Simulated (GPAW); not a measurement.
# ZrS (Fm-3m) in GPAW: settings compared

Aim: see how the results for ZrS move with the level of theory and the settings. Levels: LDA, r2SCAN+D3(BJ). Tasks: equation of state.

Everything below comes from runs of GPAW 26.7.0. Logs are shortened: lines on timing, memory, paths and dates and some standing lists are left out, and cuts for length are marked. The log counts tension as positive stress, the text compression.

**1. The crystal as given**

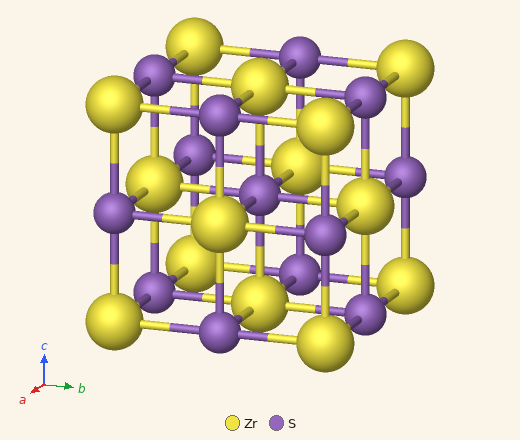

The structure, seen slightly off an axis (zirconium yellow, sulfur purple).

**2. Equation of state, LDA**

File run.py:

```python
from ase import Atoms
from ase.eos import EquationOfState
from ase.io import Trajectory
from ase.units import GPa
from gpaw import GPAW, PW

atoms = Atoms(['Zr', 'S'],
              cell=[[0.0, 2.625, 2.625],
                    [2.625, 0.0, 2.625],
                    [2.625, 2.625, 0.0]],
              scaled_positions=[[0.0, 0.0, 0.0],
                                [0.5, 0.5, 0.5]],
              pbc=True)

traj = Trajectory('eos.traj', 'w')
volumes, energies = [], []
for x in [0.94, 0.96, 0.98, 1.0, 1.02, 1.04, 1.06]:
    a = atoms.copy()
    a.set_cell(atoms.cell * x**(1 / 3), scale_atoms=True)
    calc = GPAW(mode=PW(600),
                xc='LDA',
                kpts={'size': (7, 7, 7), 'gamma': True},
                occupations={'name': 'fermi-dirac', 'width': 0.05},
                nbands=19,
                convergence={'density': 1e-05, 'energy': 1e-05},
                maxiter=150,
                txt=f'eos-{x:.2f}.txt')
    a.calc = calc
    energies.append(a.get_potential_energy(force_consistent=True))
    volumes.append(a.get_volume())
    p = -a.get_stress()[:3].mean() / GPa
    calc.write(f'eos-{x:.2f}.gpw')
    traj.write(a)
    print(f'{x:.2f} {volumes[-1]:10.4f} A^3 {energies[-1]:14.6f} eV {p:9.3f} GPa', flush=True)

v0, e0, B = EquationOfState(volumes, energies, eos='birchmurnaghan').fit()
print(f'V0 = {v0:.4f} A^3, E0 = {e0:.6f} eV, B0 = {B / GPa:.2f} GPa')
```

Potentials or basis: the program's PAW data sets (release 1.2.1) made for this functional, pw.

Run with:

```sh
$ OMP_NUM_THREADS=1 python run.py
```

The log of the run:

```text
__  _  _
 | _ |_)|_||  |
 |__||  | ||/\| - 26.7.0

Input parameters:
  mode=PW(ecut=600.0),
  convergence={'density': 1e-05, 'energy': 1e-05},
  kpts=MonkhorstPack(size=(7, 7, 7), gamma=True),
  maxiter=150,
  nbands=19,
  occupations=Occupations(name='fermi-dirac', width=0.05),
  xc=XC(name='LDA')

Diagonalizing LCAO Hamiltonian
Converting LCAO to pw mode

               S

       Zr

Atoms  # Å, Bohr magnetons
|   | symbol |        x |        y |        z |    initial magnetic moments |
|---|--------|----------|----------|----------|-----------------------------|
| 0 |     Zr | 0.000000 | 0.000000 | 0.000000 | ( 0.0000,  0.0000,  0.0000) |
| 1 |      S | 2.589523 | 2.589523 | 2.589523 | ( 0.0000,  0.0000,  0.0000) |

Unit cell  # Å
| periodic |        x |        y |        z |  lengths |    angles |
|----------|----------|----------|----------|----------|-----------|
|      yes | 0.000000 | 2.589523 | 2.589523 | 3.662138 | 60.000000 |
|      yes | 2.589523 | 0.000000 | 2.589523 | 3.662138 | 60.000000 |
|      yes | 2.589523 | 2.589523 | 0.000000 | 3.662138 | 60.000000 |

Number of symmetries: 48
Symmetry operations  # r_c * U_cc + t_c -> r_c
|    | kind |            matrix            |
|----|------|------------------------------|
|  0 |  σ   |  1, 0, 0,  1, 0,-1,  1,-1, 0 |
|  1 |  C2  |  1, 0, 0,  1,-1, 0,  1, 0,-1 |
|  2 |  E   |  1, 0, 0,  0, 1, 0,  0, 0, 1 |
|  3 |  σ   |  1, 0, 0,  0, 0, 1,  0, 1, 0 |
|  4 |  C4  |  1, 0,-1,  1, 0, 0,  1,-1, 0 |
|  5 |  S6  |  1, 0,-1,  1,-1, 0,  1, 0, 0 |
|  6 |  σ   |  1, 0,-1,  0, 1,-1,  0, 0,-1 |
|  7 |  C3  |  1, 0,-1,  0, 0,-1,  0, 1,-1 |
|  8 |  S6  |  1,-1, 0,  1, 0, 0,  1, 0,-1 |
|  9 |  C4  |  1,-1, 0,  1, 0,-1,  1, 0, 0 |
| 10 |  C3  |  1,-1, 0,  0,-1, 1,  0,-1, 0 |
| 11 |  σ   |  1,-1, 0,  0,-1, 0,  0,-1, 1 |
| 12 |  σ   |  0, 1, 0,  1, 0, 0,  0, 0, 1 |
| 13 |  C4  |  0, 1, 0,  0, 1,-1, -1, 1, 0 |
| 14 |  C3  |  0, 1, 0,  0, 0, 1,  1, 0, 0 |
| 15 |  S6  |  0, 1, 0, -1, 1, 0,  0, 1,-1 |
| 16 |  C2  |  0, 1,-1,  1, 0,-1,  0, 0,-1 |
| 17 |  σ   |  0, 1,-1,  0, 1, 0, -1, 1, 0 |
| 18 |  S4  |  0, 1,-1,  0, 0,-1,  1, 0,-1 |
| 19 |  C4  |  0, 1,-1, -1, 1, 0,  0, 1, 0 |
| 20 |  C3  |  0, 0, 1,  1, 0, 0,  0, 1, 0 |
| 21 |  σ   |  0, 0, 1,  0, 1, 0,  1, 0, 0 |
| 22 |  S6  |  0, 0, 1,  0,-1, 1, -1, 0, 1 |
| 23 |  C4  |  0, 0, 1, -1, 0, 1,  0,-1, 1 |
| 24 |  S4  |  0, 0,-1,  1, 0,-1,  0, 1,-1 |
| 25 |  C3  |  0, 0,-1,  0, 1,-1,  1, 0,-1 |
| 26 |  C2  |  0, 0,-1,  0,-1, 0, -1, 0, 0 |
| 27 |  S6  |  0, 0,-1, -1, 0, 0,  0,-1, 0 |
| 28 |  S4  |  0,-1, 1,  1,-1, 0,  0,-1, 0 |
| 29 |  C4  |  0,-1, 1,  0, 0, 1, -1, 0, 1 |
| 30 |  C2  |  0,-1, 1,  0,-1, 0,  1,-1, 0 |
| 31 |  σ   |  0,-1, 1, -1, 0, 1,  0, 0, 1 |
| 32 |  C3  |  0,-1, 0,  1,-1, 0,  0,-1, 1 |
| 33 |  S6  |  0,-1, 0,  0, 0,-1, -1, 0, 0 |
| 34 |  S4  |  0,-1, 0,  0,-1, 1,  1,-1, 0 |
| 35 |  C2  |  0,-1, 0, -1, 0, 0,  0, 0,-1 |
| 36 |  C2  | -1, 1, 0,  0, 1, 0,  0, 1,-1 |
| 37 |  S6  | -1, 1, 0,  0, 1,-1,  0, 1, 0 |
| 38 |  S4  | -1, 1, 0, -1, 0, 1, -1, 0, 0 |
| 39 |  C3  | -1, 1, 0, -1, 0, 0, -1, 0, 1 |
| 40 |  S6  | -1, 0, 1,  0, 0, 1,  0,-1, 1 |
| 41 |  C2  | -1, 0, 1,  0,-1, 1,  0, 0, 1 |
| 42 |  C3  | -1, 0, 1, -1, 1, 0, -1, 0, 0 |
| 43 |  S4  | -1, 0, 1, -1, 0, 0, -1, 1, 0 |
| 44 |  C2  | -1, 0, 0,  0, 0,-1,  0,-1, 0 |
| 45 |  i   | -1, 0, 0,  0,-1, 0,  0, 0,-1 |
| 46 |  σ   | -1, 0, 0, -1, 1, 0, -1, 0, 1 |
| 47 |  C2  | -1, 0, 0, -1, 0, 1, -1, 1, 0 |

BZ-sampling:
  Number of BZ points: 343
  Number of IBZ points: 20

  Monkhorst-Pack size: [7, 7, 7]
  Monkhorst-Pack shift: [0, 0, 0]

K-points  # in reciprocal-cell coordinates
|     |                                coordinates |     weight |
|-----|--------------------------------------------|------------|
|   0 | (  0.00000000,   0.00000000,   0.00000000) | 0.00291545 |
|   1 | (  0.14285714,   0.14285714,   0.00000000) | 0.01749271 |
|   2 | (  0.14285714,   0.14285714,   0.14285714) | 0.02332362 |
|   3 | (  0.28571429,   0.14285714,   0.14285714) | 0.03498542 |
|   4 | (  0.28571429,   0.28571429,   0.00000000) | 0.01749271 |
|   5 | (  0.28571429,   0.28571429,   0.14285714) | 0.06997085 |
|   6 | (  0.28571429,   0.28571429,   0.28571429) | 0.02332362 |
|   7 | (  0.42857143,  -0.28571429,  -0.28571429) | 0.03498542 |
|   8 | (  0.42857143,   0.28571429,  -0.42857143) | 0.13994169 |
|   9 | (  0.42857143,   0.28571429,  -0.28571429) | 0.06997085 |
| ... |                                            |            |
|  19 | (  0.42857143,   0.42857143,   0.42857143) | 0.02332362 |

Plane wave coefficients: 1173
Cutoff: 600.0 eV

Spin-components: 1 (collinear spins)
Bands:           19
Projectors:      11
Spin-degeneracy: 2
Datatype:        complex128

Parallelization:
  kpt:    1
  domain: 1
  band:   1

Density:
  Valence electrons: 18.0
  Components: 1
  Grid points: [21 21 21]
  Charge: 0.0  # |e|

Potential:
  Grid points: [21 21 21]

species:
  Zr:
    name:    Zirconium
    Z:       40.0
    valence: 12
    core:    28
    charge:  0.0  # [|e|]
    compensation charges:
      type: gauss
      rc: 0.40  # [Å]
      lmax: 2
    cutoffs:
      filter: 2.39  # [Å]
      core: 1.59  # [Å]
    projectors
    | kind |    occ | energy [eV] | rcut [Å] |
    |------|--------|-------------|----------|
    |   4s |  2.000 |     -54.491 |    1.323 |
    |   5s |  2.000 |      -4.587 |    1.323 |
    |   4p |  6.000 |     -32.510 |    1.334 |
    |   5p |  0.000 |      -1.548 |    1.334 |
    |   4d |  2.000 |      -3.736 |    1.244 |
    |    d |        |      23.475 |    1.244 |

    Using partial waves for Zr as LCAO basis

  S:
    name:    Sulfur
    Z:       16.0
    valence: 6
    core:    10
    charge:  0.0  # [|e|]
    compensation charges:
      type: gauss
      rc: 0.24  # [Å]
      lmax: 2
    cutoffs:
      filter: 1.77  # [Å]
      core: 1.66  # [Å]
    projectors
    | kind |    occ | energy [eV] | rcut [Å] |
    |------|--------|-------------|----------|
    |   3s |  2.000 |     -17.278 |    0.974 |
    |   3p |  4.000 |      -7.106 |    0.979 |
    |    s |        |       9.933 |    0.974 |
    |    p |        |      20.105 |    0.979 |
    |    d |        |       0.000 |    0.900 |

    Using partial waves for S as LCAO basis

Reference energy: -108611.146639  # eV

eigensolver:
  PPCG
  Converge bands: occupied
  niter=2

density mixing:
  MSR1-Mixer
  Pratt-step length: 0.05
  Maximum mixing coefficient: 0.75
  Old densities: 10
  SVD Regularization: 0.005
  Good broyden scale: 1.0
  Trust region scale: 1.0
  Backstep threshold: 4.0
  History deletion threshold: 6.0
  Fourier metric: weight=20.0, sigma=0.015

occupation numbers:
  Fermi-Dirac:
    width: 0.0500  # eV

poisson solver:
  ecut: 4800.0  # eV

xc functional:
  name: None

convergence criteria:
- Maximum integral of absolute [dens]ity change: 1e-05 electrons / valence electron
- Maximum [total energy] change in last 3 cyles: 1e-05 eV / valence electron
- Maximum integral of absolute [eigenst]ate change: 4e-08 eV^2 / valence electron
maximum number of iterations: 150

SCF iterations
|iter     | |      energy | eigst |  dens |
|---------|-|-------------|-------|-------|
|iter:   1| |  -16.229302 | +0.38 |       |
|iter:   2| |  -16.208268 | -1.73 | -1.35 |
|iter:   3| |  -16.100425 | -2.00 | -1.39 |
|iter:   4| |  -16.102124 | -3.54 | -1.91 |
|iter:   5| |  -16.103112 | -4.27 | -2.22 |
|iter:   6| |  -16.103118 | -5.64 | -3.32 |
|iter:   7| |  -16.103120c| -7.28 | -4.07 |
|iter:   8| |  -16.103120c| -8.24c| -4.53 |
|iter:   9| |  -16.103120c| -9.28c| -5.78c|

Converged in 9 steps
Energy contributions relative to reference atoms: (reference = -108611.146639)

Energy contributions:
  Kinetic:           8.741957
  Coulomb:          -8.170505
  Zero:              0.371209
  External:          0.000000
  Xc:              -17.039690
  Entropy:          -0.012182
  Spinorbit:         0.000000
  ----------------------------
  Free energy:     -16.109211
  Extrapolated:    -16.103120

dipole moment: (-18.909891, -18.909891, -18.909891)  # |e|*Ang

Fermi level: 11.485
Eigenvalues  # (at kpt = [0.000, 0.000, 0.000])
| band index |      eig [eV] | occ [0-2] |
|------------|---------------|-----------|
|          0 |       -38.280 |     2.000 |
|        ... |               |           |
|          5 |         8.033 |     2.000 |
|          6 |         8.033 |     2.000 |
|          7 |         8.033 |     2.000 |
|          8 |        10.052 |     2.000 |
|          9 |        10.052 |     2.000 |
|         10 |        10.052 |     2.000 |
|         11 |        10.758 |     2.000 |
|         12 |        10.758 |     2.000 |
|         13 |        13.647 |     0.000 |
|         14 |        18.767 |     0.000 |
|         15 |        24.068 |     0.000 |
|         16 |        24.068 |     0.000 |
|         17 |        24.068 |     0.000 |
|         18 |        28.358 |     0.000 |

No gap
No difference between direct/indirect transitions

Stress tensor  # eV/Ang^3
|        x |        y |        z |
|----------|----------|----------|
| 0.029067 | 0.000000 | 0.000000 |
| 0.000000 | 0.029067 | 0.000000 |
| 0.000000 | 0.000000 | 0.029067 |

# Writing to eos-0.96.gpw (mode='')
```

stdout:

```text
0.94    34.0052 A^3     -16.122857 eV    -1.647 GPa
0.96    34.7287 A^3     -16.109211 eV    -4.657 GPa
0.98    35.4523 A^3     -16.082686 eV    -7.335 GPa
1.00    36.1758 A^3     -16.044719 eV    -9.717 GPa
1.02    36.8993 A^3     -15.996661 eV   -11.831 GPa
1.04    37.6228 A^3     -15.939463 eV   -13.710 GPa
1.06    38.3463 A^3     -15.874300 eV   -15.374 GPa
<dir> UserWarning: The minimum volume of your fit is not in your volumes.  You may not have a minimum in your dataset!
  warnings.warn(
V0 = 33.6778 A^3, E0 = -16.124392 eV, B0 = 156.99 GPa
```

eos-0.94.txt:

```text
SCF iterations
|iter     | |      energy | eigst |  dens |
|---------|-|-------------|-------|-------|
|iter:   1| |  -16.241184 | +0.37 |       |
|iter:   2| |  -16.220942 | -1.72 | -1.35 |
|iter:   3| |  -16.113972 | -2.00 | -1.39 |
|iter:   4| |  -16.115796 | -3.55 | -1.91 |
|iter:   5| |  -16.116854 | -4.28 | -2.22 |
|iter:   6| |  -16.116860 | -5.66 | -3.33 |
[... 38 lines left out ...]
|         16 |        24.545 |     0.000 |
|         17 |        24.545 |     0.000 |
|         18 |        28.964 |     0.000 |

No gap
No difference between direct/indirect transitions

Stress tensor  # eV/Ang^3
|         x |         y |         z |
|-----------|-----------|-----------|
|  0.010282 | -0.000000 | -0.000000 |
| -0.000000 |  0.010282 | -0.000000 |
| -0.000000 | -0.000000 |  0.010282 |

# Writing to eos-0.94.gpw (mode='')
```

Wall time 80 s (1 thread of Arm Neoverse V1, shared host); peak memory 0.18 GiB.

Results:

```yaml
Equilibrium_volume: "16.84 Å³/atom (rough: see the caveat)"
Bulk_modulus: 157 GPa (rough)
```

Energy against volume, from the lowest point:
```
volume (Å³/atom)  energy (meV/atom)
          17.003               0.00
          17.364               6.82
          17.726              20.09
          18.088              39.07
          18.450              63.10
          18.811              91.70
          19.173             124.28
```

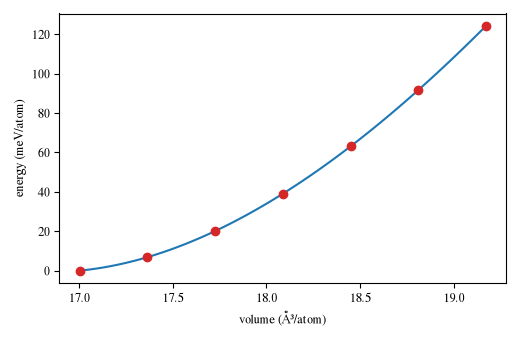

The points and the Birch-Murnaghan fit.

Caveat: the fit and the printed pressures may not fully agree, or the minimum may lie at the end of the range.

**3. Equation of state, r2SCAN+D3(BJ)**

File run.py:

```python
from ase.calculators.mixing import SumCalculator
from ase.eos import EquationOfState
from ase.io import Trajectory, read
from ase.units import GPa
from dftd3.ase import DFTD3
from gpaw import GPAW, PW

atoms = read('ZrS.xyz')

traj = Trajectory('eos.traj', 'w')
volumes, energies = [], []
for x in [0.94, 0.96, 0.98, 1.0, 1.02, 1.04, 1.06]:
    a = atoms.copy()
    a.set_cell(atoms.cell * x**(1 / 3), scale_atoms=True)
    calc = GPAW(mode=PW(600),
                xc='MGGA_X_R2SCAN+MGGA_C_R2SCAN',
                kpts={'size': (7, 7, 7), 'gamma': True},
                occupations={'name': 'fermi-dirac', 'width': 0.05},
                nbands=19,
                convergence={'density': 1e-05, 'energy': 1e-05},
                maxiter=150,
                txt=f'eos-{x:.2f}.txt')
    a.calc = SumCalculator([calc, DFTD3(method='r2scan', damping='d3bj')])
    energies.append(a.get_potential_energy())
    volumes.append(a.get_volume())
    p = -a.get_stress()[:3].mean() / GPa
    calc.write(f'eos-{x:.2f}.gpw')
    traj.write(a)
    print(f'{x:.2f} {volumes[-1]:10.4f} A^3 {energies[-1]:14.6f} eV {p:9.3f} GPa', flush=True)

v0, e0, B = EquationOfState(volumes, energies, eos='birchmurnaghan').fit()
print(f'V0 = {v0:.4f} A^3, E0 = {e0:.6f} eV, B0 = {B / GPa:.2f} GPa')
```

File ZrS.xyz:

```xyz
2
Lattice="0.0000000000 2.6250000000 2.6250000000 2.6250000000 0.0000000000 2.6250000000 2.6250000000 2.6250000000 0.0000000000" Properties=species:S:1:pos:R:3 pbc="T T T"
Zr     0.0000000000      0.0000000000      0.0000000000
S      2.6250000000      2.6250000000      2.6250000000
```

Potentials or basis: GPAW PAW data sets (gpaw-data 1.2.1), pw.

Run with:

```sh
$ OMP_NUM_THREADS=1 python run.py
```

Wall time 5.8 min (1 thread of Arm Neoverse V1, shared host); peak memory 0.95 GiB.

It converged, with:

| Item | Value |
| --- | --- |
| Equilibrium volume | 17.54 Å³/atom (rough: see the caveat) |
| Bulk modulus | 144 GPa (rough) |

Energy against volume, from the lowest point:
| volume (Å³/atom) | energy (meV/atom) |
| --- | --- |
| 17.003 | 7.13 |
| 17.364 | 0.00 |
| 17.726 | 0.06 |
| 18.088 | 6.50 |
| 18.450 | 18.43 |
| 18.811 | 35.72 |
| 19.173 | 57.55 |

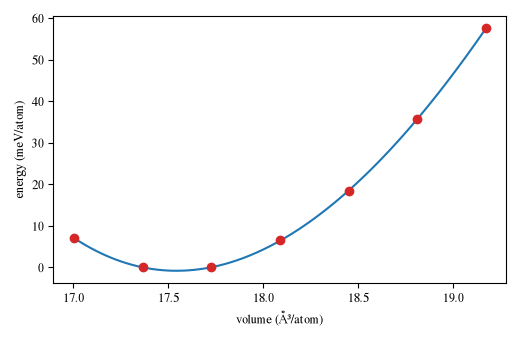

E(V) and its fit.

Caveat: the fit and the printed pressures may not fully agree, or the minimum may lie at the end of the range; the PAW data sets were made with another functional, which shifts forces and pressure a little.
